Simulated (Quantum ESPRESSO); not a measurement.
**Run report: SnO2, single-point calculation (part 1 of 2)**

System: SnO2 (P4₂/mnm, 6 atoms in the cell).
Method: Kohn-Sham DFT of a periodic cell, PBEsol, GBRV 1.5 PBEsol, no spin polarisation (Quantum ESPRESSO 7.5).

The structure derives from an entry of the Crystallography Open Database. The volume is scaled by 1.06.

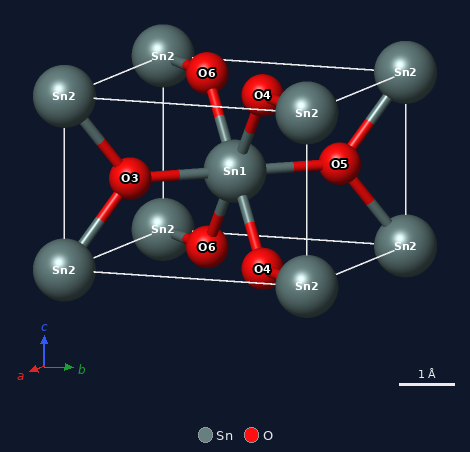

Figure 1. The structure as given in the input (ball-and-stick view of the cell of the calculation, seen slightly off an axis; atoms are numbered from 1 in the order of the input). Near neighbours in the crystal (not all of them lie inside the picture): Sn has 6 O at 2.09 to 2.10 Å; O has 3 Sn at 2.09 to 2.10 Å.

Key numbers:

```csv
quantity,value
outcome,converged
space group (tolerance 0.01 Å),P4₂/mnm (136)
electrons treated,52
free energy,−6080.4177 eV
Fermi energy,8.862 eV
gap on the k-point mesh,0.54 eV
pressure,−7.63 GPa
largest force (length of the vector),0.009 eV/Å
hardware,"2 threads of Arm Neoverse V2, 24 GiB of memory available, shared host"
wall time,39 s (CPU time 78 s)
peak memory,0.38 GiB
```

Notes:

The cell is under a tension of 7.6 GPa at this level, so it is not at its equilibrium volume.

The input:
```
&CONTROL
  calculation = 'scf'
  prefix = 'pwscf'
  outdir = './tmp'
  pseudo_dir = './pseudo'
  tprnfor = .true.
  tstress = .true.
  disk_io = 'nowf'
/
&SYSTEM
  ibrav = 0
  nat = 6
  ntyp = 2
  ecutwfc = 45
  ecutrho = 360
  nbnd = 36
  occupations = 'smearing'
  smearing = 'fd'
  degauss = 0.00367493
/
&ELECTRONS
  conv_thr = 1.2d-09
  electron_maxstep = 120
  mixing_beta = 0.5
/
ATOMIC_SPECIES
Sn   118.7100 sn_pbesol_v1.4.uspp.F.UPF
O     15.9990 o_pbesol_v1.2.uspp.F.UPF
CELL_PARAMETERS angstrom
   4.8309255526    0.0000000000    0.0000000000
   0.0000000000    4.8309255526    0.0000000000
   0.0000000000    0.0000000000    3.2489962586
ATOMIC_POSITIONS crystal
Sn     0.5000000000    0.5000000000    0.5000000000
Sn     0.0000000000    0.0000000000    0.0000000000
O      0.8071000000    0.1929000000    0.5000000000
O      0.6929000000    0.6929000000    0.0000000000
O      0.1929000000    0.8071000000    0.5000000000
O      0.3071000000    0.3071000000    0.0000000000
K_POINTS automatic
6 6 8 0 0 0
```

Command:
```bash
OMP_NUM_THREADS=1 mpirun -n 2 pw.x -nk 2 -in pw.in > pw.out
```

Output:
```
This program is part of the open-source Quantum ESPRESSO suite
     for quantum simulation of materials; please cite
         "P. Giannozzi et al., J. Phys.:Condens. Matter 21 395502 (2009);
         "P. Giannozzi et al., J. Phys.:Condens. Matter 29 465901 (2017);
         "P. Giannozzi et al., J. Chem. Phys. 152 154105 (2020);
          URL
     in publications or presentations arising from this work. More details at

     Message from routine setup:
     using ibrav=0 with symmetry is DISCOURAGED, use correct ibrav instead

     K-points division:     npool     =       2
     Subspace diagonalization in iterative solution of the eigenvalue problem:
     a serial algorithm will be used

     G-vector sticks info
     --------------------
     sticks:   dense  smooth     PW     G-vecs:    dense   smooth      PW
     Sum        2385    1201    365                59045    20883    3483

     Using Slab Decomposition

     bravais-lattice index     =            0
     lattice parameter (alat)  =       9.1291  a.u.
     unit-cell volume          =     511.6895 (a.u.)^3
     number of atoms/cell      =            6
     number of atomic types    =            2
     number of electrons       =        52.00
     number of Kohn-Sham states=           36
     kinetic-energy cutoff     =      45.0000  Ry
     charge density cutoff     =     360.0000  Ry
     scf convergence threshold =      1.2E-09
     mixing beta               =       0.5000
     number of iterations used =            8  plain     mixing
     Exchange-correlation= SLA  PW   PSX  PSC
                           (   1   4  10   8   0   0   0)

     celldm(1)=   9.129126  celldm(2)=   0.000000  celldm(3)=   0.000000
     celldm(4)=   0.000000  celldm(5)=   0.000000  celldm(6)=   0.000000

     crystal axes: (cart. coord. in units of alat)
               a(1) = (   1.000000   0.000000   0.000000 )
               a(2) = (   0.000000   1.000000   0.000000 )
               a(3) = (   0.000000   0.000000   0.672541 )

     reciprocal axes: (cart. coord. in units 2 pi/alat)
               b(1) = (  1.000000  0.000000  0.000000 )
               b(2) = (  0.000000  1.000000  0.000000 )
               b(3) = (  0.000000  0.000000  1.486898 )

     PseudoPot. # 1 for Sn read from file:
     sn_pbesol_v1.4.uspp.F.UPF
     Pseudo is Ultrasoft + core correction, Zval = 14.0
     Generated by new atomic code, or converted to UPF format
     Using radial grid of  891 points,  6 beta functions with:
                l(1) =   0
                l(2) =   0
                l(3) =   1
                l(4) =   1
                l(5) =   2
                l(6) =   2
     Q(r) pseudized with  8 coefficients,  rinner =    1.350   1.350   1.350
                                                       1.350   1.350

     PseudoPot. # 2 for O  read from file:
     o_pbesol_v1.2.uspp.F.UPF
     Pseudo is Ultrasoft + core correction, Zval =  6.0
     Generated by new atomic code, or converted to UPF format
     Using radial grid of  737 points,  5 beta functions with:
                l(1) =   0
                l(2) =   0
                l(3) =   1
                l(4) =   1
                l(5) =   2
     Q(r) pseudized with  8 coefficients,  rinner =    0.900   0.900   0.900
                                                       0.900   0.900

     atomic species   valence    mass     pseudopotential
     Sn               14.00   118.71000     Sn( 1.00)
     O                 6.00    15.99900     O ( 1.00)

     16 Sym. Ops., with inversion, found ( 8 have fractional translation)

   Cartesian axes

     site n.     atom                  positions (alat units)
         1        Sn     tau(   1) = (   0.5000000   0.5000000   0.3362706  )
         2        Sn     tau(   2) = (   0.0000000   0.0000000   0.0000000  )
         3        O      tau(   3) = (   0.8071000   0.1929000   0.3362706  )
         4        O      tau(   4) = (   0.6929000   0.6929000   0.0000000  )
         5        O      tau(   5) = (   0.1929000   0.8071000   0.3362706  )
         6        O      tau(   6) = (   0.3071000   0.3071000   0.0000000  )

     number of k points=    50  Fermi-Dirac smearing, width (Ry)=  0.0037
                       cart. coord. in units 2pi/alat
        k(    1) = (   0.0000000   0.0000000   0.0000000), wk =   0.0069444
        k(    2) = (   0.0000000   0.0000000   0.1858622), wk =   0.0138889
        k(    3) = (   0.0000000   0.0000000   0.3717245), wk =   0.0138889
        k(    4) = (   0.0000000   0.0000000   0.5575867), wk =   0.0138889
        k(    5) = (   0.0000000   0.0000000  -0.7434489), wk =   0.0069444
        k(    6) = (   0.0000000   0.1666667   0.0000000), wk =   0.0277778
        k(    7) = (   0.0000000   0.1666667   0.1858622), wk =   0.0555556
        k(    8) = (   0.0000000   0.1666667   0.3717245), wk =   0.0555556
        k(    9) = (   0.0000000   0.1666667   0.5575867), wk =   0.0555556
        k(   10) = (   0.0000000   0.1666667  -0.7434489), wk =   0.0277778
        k(   11) = (   0.0000000   0.3333333   0.0000000), wk =   0.0277778
        k(   12) = (   0.0000000   0.3333333   0.1858622), wk =   0.0555556
        k(   13) = (   0.0000000   0.3333333   0.3717245), wk =   0.0555556
        k(   14) = (   0.0000000   0.3333333   0.5575867), wk =   0.0555556
        k(   15) = (   0.0000000   0.3333333  -0.7434489), wk =   0.0277778
        k(   16) = (   0.0000000  -0.5000000   0.0000000), wk =   0.0138889
        k(   17) = (   0.0000000  -0.5000000   0.1858622), wk =   0.0277778
        k(   18) = (   0.0000000  -0.5000000   0.3717245), wk =   0.0277778
        k(   19) = (   0.0000000  -0.5000000   0.5575867), wk =   0.0277778
        k(   20) = (   0.0000000  -0.5000000  -0.7434489), wk =   0.0138889
        k(   21) = (   0.1666667   0.1666667   0.0000000), wk =   0.0277778
        k(   22) = (   0.1666667   0.1666667   0.1858622), wk =   0.0555556
        k(   23) = (   0.1666667   0.1666667   0.3717245), wk =   0.0555556
        k(   24) = (   0.1666667   0.1666667   0.5575867), wk =   0.0555556
        k(   25) = (   0.1666667   0.1666667  -0.7434489), wk =   0.0277778
        k(   26) = (   0.1666667   0.3333333   0.0000000), wk =   0.0555556
        k(   27) = (   0.1666667   0.3333333   0.1858622), wk =   0.1111111
        k(   28) = (   0.1666667   0.3333333   0.3717245), wk =   0.1111111
        k(   29) = (   0.1666667   0.3333333   0.5575867), wk =   0.1111111
        k(   30) = (   0.1666667   0.3333333  -0.7434489), wk =   0.0555556
        k(   31) = (   0.1666667  -0.5000000   0.0000000), wk =   0.0277778
        k(   32) = (   0.1666667  -0.5000000   0.1858622), wk =   0.0555556
        k(   33) = (   0.1666667  -0.5000000   0.3717245), wk =   0.0555556
        k(   34) = (   0.1666667  -0.5000000   0.5575867), wk =   0.0555556
        k(   35) = (   0.1666667  -0.5000000  -0.7434489), wk =   0.0277778
        k(   36) = (   0.3333333   0.3333333   0.0000000), wk =   0.0277778
        k(   37) = (   0.3333333   0.3333333   0.1858622), wk =   0.0555556
        k(   38) = (   0.3333333   0.3333333   0.3717245), wk =   0.0555556
        k(   39) = (   0.3333333   0.3333333   0.5575867), wk =   0.0555556
        k(   40) = (   0.3333333   0.3333333  -0.7434489), wk =   0.0277778
        k(   41) = (   0.3333333  -0.5000000   0.0000000), wk =   0.0277778
        k(   42) = (   0.3333333  -0.5000000   0.1858622), wk =   0.0555556
        k(   43) = (   0.3333333  -0.5000000   0.3717245), wk =   0.0555556
        k(   44) = (   0.3333333  -0.5000000   0.5575867), wk =   0.0555556
        k(   45) = (   0.3333333  -0.5000000  -0.7434489), wk =   0.0277778
        k(   46) = (  -0.5000000  -0.5000000   0.0000000), wk =   0.0069444
        k(   47) = (  -0.5000000  -0.5000000   0.1858622), wk =   0.0138889
        k(   48) = (  -0.5000000  -0.5000000   0.3717245), wk =   0.0138889
        k(   49) = (  -0.5000000  -0.5000000   0.5575867), wk =   0.0138889
        k(   50) = (  -0.5000000  -0.5000000  -0.7434489), wk =   0.0069444

     Dense  grid:    59045 G-vectors     FFT dimensions: (  60,  60,  40)

     Smooth grid:    20883 G-vectors     FFT dimensions: (  40,  40,  30)

     Check: negative core charge=   -0.000001

     Initial potential from superposition of free atoms

     starting charge      49.9999, renormalised to      52.0000
     Starting wfcs are   34 randomized atomic wfcs +    2 random wfcs

     Self-consistent Calculation

     iteration #  1     ecut=    45.00 Ry     beta= 0.50
     Davidson diagonalization with overlap
     ethr =  1.00E-02,  avg # of iterations =  6.5

     total energy              =    -446.44646399 Ry
     estimated scf accuracy    <       1.58613467 Ry

     iteration #  2     ecut=    45.00 Ry     beta= 0.50
     Davidson diagonalization with overlap
     ethr =  3.05E-03,  avg # of iterations =  2.0

     total energy              =    -446.85012504 Ry
     estimated scf accuracy    <       0.30279142 Ry

     iteration #  3     ecut=    45.00 Ry     beta= 0.50
     Davidson diagonalization with overlap
     ethr =  5.82E-04,  avg # of iterations =  2.1

     total energy              =    -446.90088794 Ry
     estimated scf accuracy    <       0.01602267 Ry

     iteration #  4     ecut=    45.00 Ry     beta= 0.50
     Davidson diagonalization with overlap
     ethr =  3.08E-05,  avg # of iterations =  5.9

     total energy              =    -446.90217316 Ry
     estimated scf accuracy    <       0.00153665 Ry

     iteration #  5     ecut=    45.00 Ry     beta= 0.50
     Davidson diagonalization with overlap
     ethr =  2.96E-06,  avg # of iterations =  4.6

     total energy              =    -446.90243018 Ry
     estimated scf accuracy    <       0.00005248 Ry

     iteration #  6     ecut=    45.00 Ry     beta= 0.50
     Davidson diagonalization with overlap
     ethr =  1.01E-07,  avg # of iterations =  3.1

     total energy              =    -446.90245237 Ry
     estimated scf accuracy    <       0.00001697 Ry

     iteration #  7     ecut=    45.00 Ry     beta= 0.50
     Davidson diagonalization with overlap
     ethr =  3.26E-08,  avg # of iterations =  2.0

     total energy              =    -446.90245551 Ry
     estimated scf accuracy    <       0.00000021 Ry

     iteration #  8     ecut=    45.00 Ry     beta= 0.50
     Davidson diagonalization with overlap
     ethr =  3.94E-10,  avg # of iterations =  5.0

     total energy              =    -446.90245574 Ry
     estimated scf accuracy    <       0.00000001 Ry

     iteration #  9     ecut=    45.00 Ry     beta= 0.50
     Davidson diagonalization with overlap
     ethr =  2.01E-11,  avg # of iterations =  2.7

     End of self-consistent calculation

          k = 0.0000 0.0000 0.0000 (  2617 PWs)   bands (ev):

   -12.4099 -11.7700 -11.5687 -11.5452 -11.5452 -11.4704 -11.4452 -11.3756
   -11.3398 -11.3398  -9.9937  -8.2399  -8.2399  -6.7490   0.5549   4.6483
     4.6483   4.7338   5.6425   6.5520   6.5659   7.2965   7.2965   7.8479
     7.8479   8.5780   9.1198  14.0722  14.4611  14.4611  18.5067  18.5681
    19.8907  19.8907  20.6102  20.6264

          k = 0.0000 0.0000 0.1859 (  2625 PWs)   bands (ev):

   -12.3452 -11.7018 -11.6609 -11.6609 -11.5450 -11.4795 -11.4402 -11.3758
   -11.3566 -11.3566  -9.9087  -8.0381  -8.0381  -6.8515   0.5481   4.5979
     4.7829   4.7829   5.5186   5.7424   6.4198   6.7545   6.7545   7.8690
     7.8690   8.4593  10.1534  14.3631  15.0892  15.0892  17.5255  19.5239
    19.8376  19.8376  20.4007  20.6062

          k = 0.0000 0.0000 0.3717 (  2597 PWs)   bands (ev):

   -12.1762 -11.9066 -11.9066 -11.5893 -11.4808 -11.4729 -11.4266 -11.3889
   -11.3889 -11.3776  -9.6268  -7.5795  -7.5795  -7.1743   0.5806   3.9233
     4.4091   5.1006   5.1006   5.7868   5.7868   5.9872   6.0330   7.7682
     7.7682   8.1209  11.7447  14.7776  16.4695  16.4695  16.9148  19.6461
    19.6461  19.7711  20.3417  20.5758

          k = 0.0000 0.0000 0.5576 (  2613 PWs)   bands (ev):

   -12.1163 -12.1163 -11.9659 -11.6416 -11.4194 -11.4194 -11.4102 -11.4011
   -11.3835 -11.3756  -9.1131  -7.7246  -7.1411  -7.1411   0.8162   2.4976
     4.4661   4.7627   4.7627   5.3954   5.7396   5.7396   6.4840   7.5439
     7.5439   7.6183  13.0890  14.6663  17.0226  17.8447  17.8447  18.8112
    19.2961  19.2961  20.6188  21.1057

          k = 0.0000 0.0000-0.7434 (  2614 PWs)   bands (ev):

   -12.1953 -12.1953 -11.7767 -11.7767 -11.4317 -11.4317 -11.3947 -11.3947
   -11.3486 -11.3486  -8.4254  -8.4254  -6.9612  -6.9612   1.4360   1.4360
     4.4527   4.4527   4.8296   4.8296   5.9798   5.9798   7.0399   7.0399
     7.3854   7.3854  14.0487  14.0487  17.7811  17.7811  18.7044  18.7044
    18.8352  18.8352  20.8547  20.8547

          k = 0.0000 0.1667 0.0000 (  2613 PWs)   bands (ev):

   -12.3733 -11.8101 -11.5676 -11.5439 -11.5439 -11.4976 -11.4396 -11.3794
   -11.3419 -11.3418  -9.9087  -8.4126  -8.1060  -6.7977   0.7371   4.1308
     4.7689   4.8327   5.7913   6.3942   6.7663   7.2403   7.3054   7.3262
     7.8622   8.4456   9.8860  13.8415  14.5808  14.6886  18.7440  18.7509
    19.6560  19.9734  20.6048  20.6693

          k = 0.0000 0.1667 0.1859 (  2615 PWs)   bands (ev):

   -12.3130 -11.7728 -11.6599 -11.6487 -11.5398 -11.4812 -11.4351 -11.3796
   -11.3572 -11.3555  -9.8212  -8.2338  -7.9217  -6.8630   0.7359   4.2093
     4.3683   5.2133   5.3330   5.8423   6.5660   6.8268   6.8997   7.6247
     7.8631   8.3782  10.5888  14.1716  15.1846  15.2561  17.7058  19.5279
    19.6027  20.0124  20.4537  20.5832

          k = 0.0000 0.1667 0.3717 (  2608 PWs)   bands (ev):

   -12.1792 -11.9571 -11.8686 -11.5818 -11.4796 -11.4708 -11.4236 -11.3887
   -11.3876 -11.3781  -9.5526  -7.8947  -7.4971  -7.0243   0.7636   3.7056
     4.0309   4.5545   5.5552   5.5975   5.6873   6.3784   6.5553   7.7397
     7.7407   8.1167  11.9461  14.6598  16.4977  16.5279  16.9715  19.1191
    19.6972  20.0524  20.4643  20.5457

          k = 0.0000 0.1667 0.5576 (  2606 PWs)   bands (ev):

   -12.1909 -12.1622 -11.8595 -11.6016 -11.4275 -11.4216 -11.4065 -11.3924
   -11.3840 -11.3747  -9.0851  -7.9482  -7.0888  -7.0145   0.9524   2.4299
     3.9593   4.5219   4.7824   4.8406   6.2108   6.4164   6.6697   7.5071
     7.6052   7.6717  13.1937  14.6350  16.8182  17.4582  17.9299  18.6718
    19.4525  19.6606  20.6105  20.9599

          k = 0.0000 0.1667-0.7434 (  2598 PWs)   bands (ev):

   -12.2444 -12.2444 -11.7098 -11.7098 -11.4341 -11.4341 -11.3928 -11.3928
   -11.3451 -11.3451  -8.4804  -8.4804  -6.9169  -6.9169   1.4832   1.4832
     4.1173   4.1173   4.6091   4.6091   6.4880   6.4880   7.1326   7.1326
     7.4123   7.4123  14.0939  14.0939  17.2131  17.2131  18.7670  18.7670
    19.2664  19.2664  20.9032  20.9033

          k = 0.0000 0.3333 0.0000 (  2614 PWs)   bands (ev):

   -12.2684 -11.9364 -11.5646 -11.5404 -11.5404 -11.5374 -11.4257 -11.3906
   -11.3456 -11.3454  -9.6593  -8.8175  -7.7649  -6.9940   1.2734   3.1270
     5.1137   5.1146   5.9948   6.1882   6.3771   6.9371   7.3278   7.3554
     7.9001   8.1576  11.1306  13.2755  14.9152  15.0567  18.8391  19.1373
    19.4282  20.3098  20.5935  21.0123

          k = 0.0000 0.3333 0.1859 (  2613 PWs)   bands (ev):

   -12.2201 -11.9164 -11.6570 -11.6477 -11.5261 -11.4912 -11.4224 -11.3902
   -11.3585 -11.3562  -9.5615  -8.6737  -7.6257  -6.9878   1.2827   3.1635
     4.3314   4.9268   5.7389   6.1834   6.4931   7.0109   7.1606   7.1654
     7.8570   8.1438  11.5789  13.6106  15.4790  15.5901  17.9990  18.8268
    19.8695  20.4027  20.5745  20.7336

          k = 0.0000 0.3333 0.3717 (  2616 PWs)   bands (ev):
```
